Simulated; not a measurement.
**A Fermi-surface study of Al₃Ni₂ (P-3m1)**

Input

```yaml
crystal:
  lattice:
    - [3.99419573, 0.0, 0.0]
    - [-1.99709786, 3.45907497, 0.0]
    - [0.0, 0.0, 4.880862]
  atoms:
    - { symbol: Al, position: [0.0, 0.0, 0.0] }
    - { symbol: Al, position: [0.33333333, 0.66666667, 0.648083] }
    - { symbol: Al, position: [0.66666667, 0.33333333, 0.351917] }
    - { symbol: Ni, position: [0.33333333, 0.66666667, 0.146572] }
    - { symbol: Ni, position: [0.66666667, 0.33333333, 0.853428] }
basis:
  ecutwfc: 420
kpoints:
  mp_grid: { grid: [12, 12, 8] }
hamiltonian:
  xc: pbe
scf:
  occupations: { method: gaussian, width: 0.05 }
output:
  forces: true
  eigenvalues: true
  eigenstates:
    nscf_kmesh: { grid: [18, 18, 14] }
    top_band: c12
    de_dk: true
    localisation: true
  stress: true
checkpoint:
  write: ck
  compress: false
  write_wavefunctions: false
  write_every: 100000
magnetization:
  noncollinear: true
  spin_orbit: true
```

Launched as:

```sh
dft run input.yaml --threads 2 --pin off --max-ram 5120MiB --backend cpu --events-out ev --progress --plain --runs-dir out
```

Method: DFT PBE, spin-orbit coupling, plane waves, PAW; levels and slopes on a dense k mesh at the converged density. Non-magnetic. With an inversion centre and no moment every band is doubly degenerate; a pair is shown and named once. k mesh for the levels: 18×18×14. Cell and positions as given, without relaxation (residual pressure 4 GPa). The cell comes from a database of computed structures, not from a measurement.

## 1. The sheets

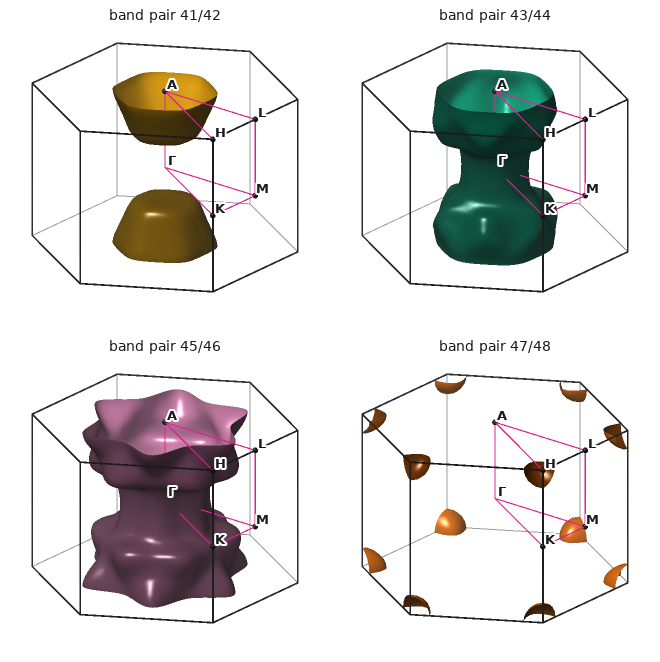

Computed Fermi surface of this crystal. Each panel holds one band. The brighter face of a sheet looks towards empty states.

What does each sheet look like, and where are the electron and hole pockets?

Answer. Four doubly degenerate bands cross the Fermi level; this is a three-dimensional metal.

Band pair 41/42: one hole pocket centred at A (7.2 % of the zone).
Band pair 43/44: one open hole tube parallel to Γ–A.
Band pair 45/46: one open hole tube parallel to Γ–A.
Band pair 47/48: two electron pockets centred at H (each 0.50 % of the zone).
A pocket cut by a face of the zone is counted once with the part on the opposite face.

How large are the density of states and the plasma frequency?

Answer. The density of states at the Fermi level is 1.4 states/eV per primitive cell. The intraband plasma frequencies along the cartesian axes x, y and z of the cell as given are 5.5, 5.5 and 4.1 eV.

## 2. Weight on the atoms

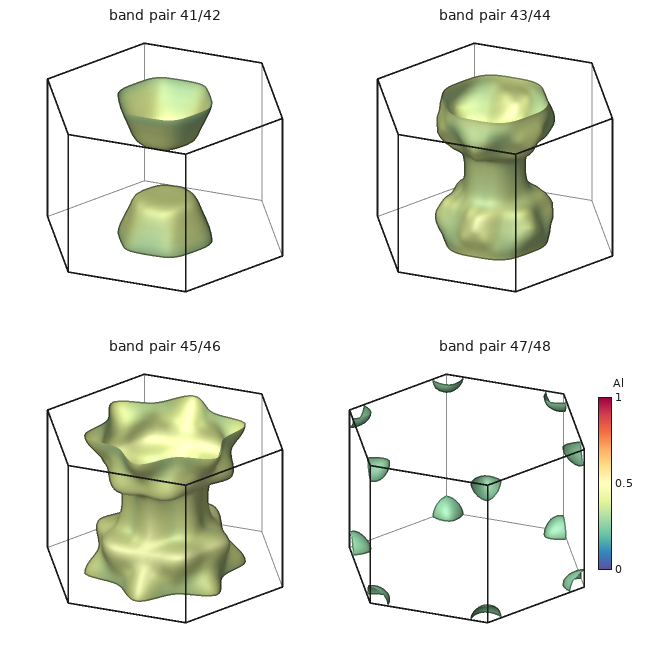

Fermi surface of this crystal, coloured by the weight of the states on Al (Voronoi cells).

How much Al character do the sheets have, and what else?

Answer. Band pair 41/42: Ni (62 %) and Al (38 %). Band pair 43/44: Ni (62 %) and Al (38 %). Band pair 45/46: Ni (59 %) and Al (41 %). Band pair 47/48: Ni (74 %) and Al (26 %).

## 3. Cuts and bands

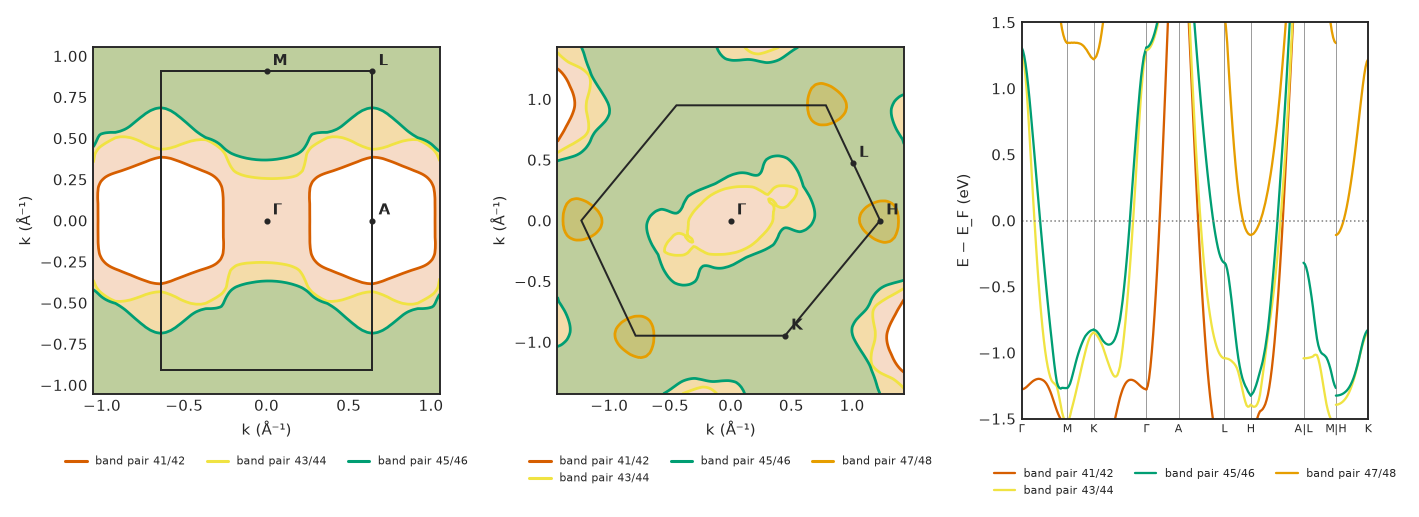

This crystal: cuts through the Fermi surface in the plane through Γ, A and M and the plane through Γ, H and L, filled states shaded, and the bands that cross the Fermi level.

For each band, read its level at the labelled points (eV from the Fermi level).

Answer.
```
           band      Γ      A      K      H      M      L
band pair 41/42  −1.28  above  below  below  below  below
band pair 43/44  +1.29  above  −0.85  −1.39  below  −1.04
band pair 45/46  +1.31  above  −0.83  −1.32  −1.27  −0.32
band pair 47/48  above  above  +1.22  −0.11  +1.34  above
```

Negative values are filled states; "above" and "below" lie outside the plotted window.

The mesh is coarse (steps of 0.10 Å⁻¹). Necks and pockets thinner than about two mesh steps aren't resolved, so separate pockets may in truth be joined.

Cost: 5.1 min on 2 threads of Intel(R) Xeon(R) Platinum 8259CL CPU @ 2.50GHz (Skylake/Cascade Lake), with other jobs on the host, peak memory 1.7 GiB.
